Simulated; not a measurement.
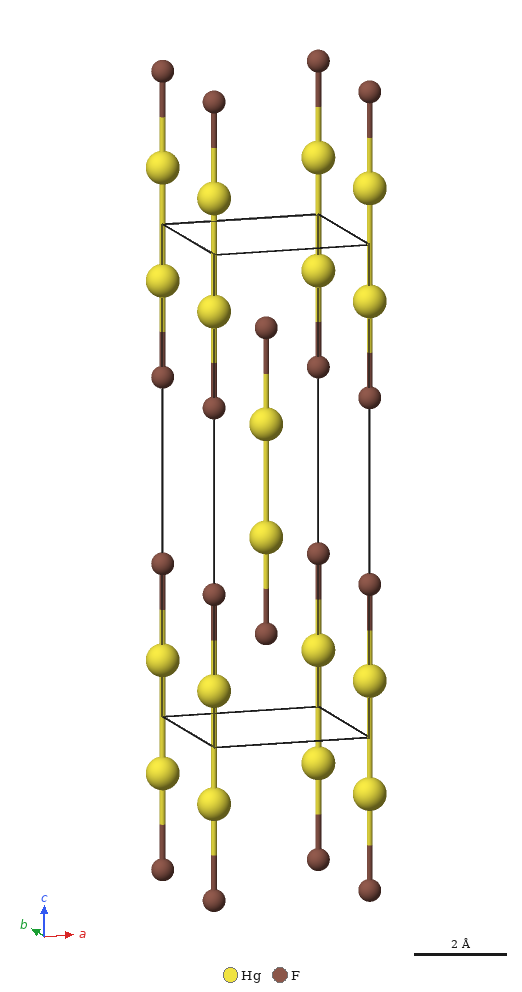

An orthographic ball-and-stick view of the structure, slightly off an axis. The wireframe shows the conventional unit cell. Finite groups of bonded atoms are drawn whole.

HgF, space group I4/mmm (No. 139), a = 3.59 Å, b = 3.59 Å, c = 11.01 Å, α = 90.00°, β = 90.00°, γ = 90.00°.

Method used: DFT, PBE with spin-orbit coupling, plane waves, PAW. It ran with plane-wave cutoff 420 eV, k-points about 0.25 Å⁻¹ apart, no moments seeded, so the run stays non-magnetic, spinor wavefunctions.

**Predict the gap.**

A semiconductor at this level, with a gap of 1.37 eV, indirect; the smallest direct gap is 2.61 eV.

**What is the pressure at this volume?**

The computed pressure is 4.9 GPa (compressed: it would expand).

The structure comes from a structure as deposited in the Crystallography Open Database. Earlier steps of the study may have refined or changed the cell and positions. It was run through an electronic-structure code as a DFT input.

At this level of theory the cell isn't at rest (compressed, at 5 GPa), so its distances can differ from those at equilibrium, the more so the softer the solid.

The run behind this (4 atoms in its input) took 29 s (wall time) on 2 threads (processor not recorded). Command: `dft run input.yaml --threads 2 --pin off --max-ram 2211MiB --backend cpu --events-out ev --progress --plain --runs-dir out`. The program was a development build.
